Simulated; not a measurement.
A structure file:

```
V Ir
1.0
     3.81200    0.00000    0.00000
     0.00000    3.81200    0.00000
     0.00000    0.00000    3.81200
V Ir
1 3
Direct
  0.00000 0.00000 0.00000
  0.00000 0.50000 0.50000
  0.50000 0.00000 0.50000
  0.50000 0.50000 0.00000
```

> What crystal do these data define?

Formula: VIr3. The atoms follow space group Pm-3m (No. 221); the Bravais lattice is primitive cubic. Structure type: Cu₃Au (L1₂) type. Cell content 1 V, 3 Ir; Z = 1. The neighbours of V are twelve Ir in a cuboctahedral arrangement at 2.70 Å. Around each Ir lie eight Ir and four V in a cuboctahedral arrangement (2.70 Å to Ir, 2.70 Å to V). The bonds build a three-dimensional framework.

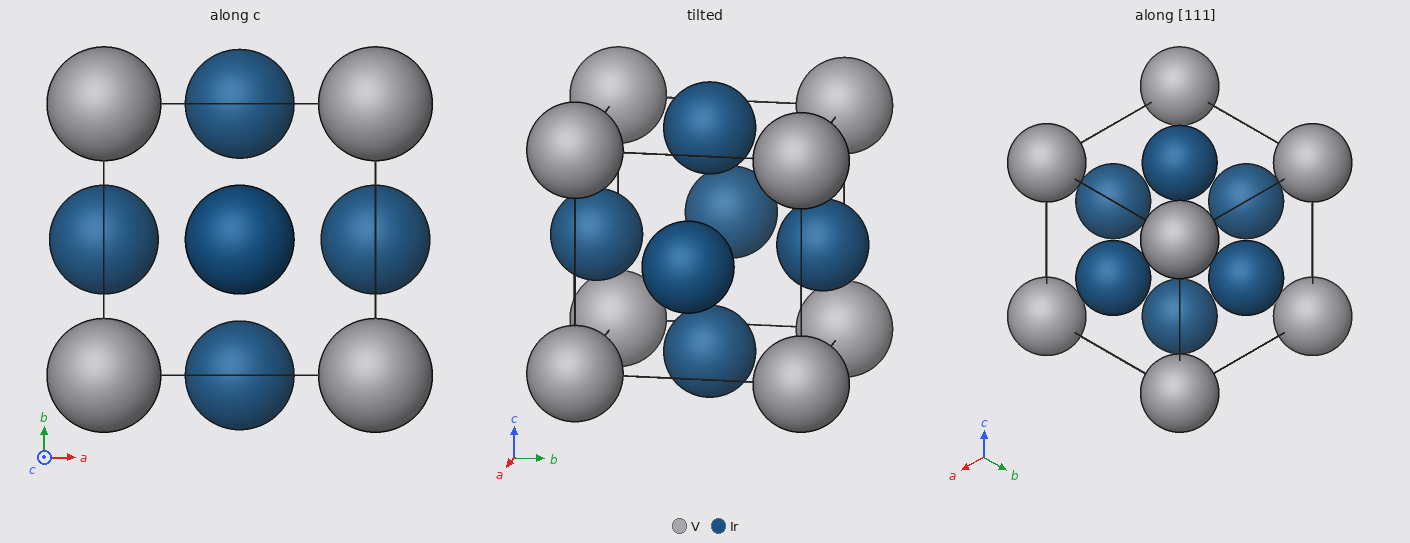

The image is a spheres-only drawing of a crystal, viewed along the c axis, slightly off an axis and along [111]. The edges of the conventional unit cell are marked.

The model was built from a structure as deposited in the Crystallography Open Database. Earlier steps of the study, as a rule a relaxation of our own, may have changed the cell and positions, so they can lie some per cent off the listed ones. The program was used for an electronic-structure calculation on it.

At this level of theory the run's own cell isn't at rest (compressed, at 6 GPa), so its distances can differ from those at equilibrium, the more so the softer the solid.

A run of the PBE single point behind this (8 atoms in its input) took 2.9 min of wall time on one thread of Arm Neoverse V1, with a peak memory of 1.2 GiB. Command: `dft run input.yaml --threads 1 --pin off --max-ram 2560MiB --backend cpu --events-out ev --progress --plain --runs-dir out`. The host was shared, so the time is rough. The program was a development build.
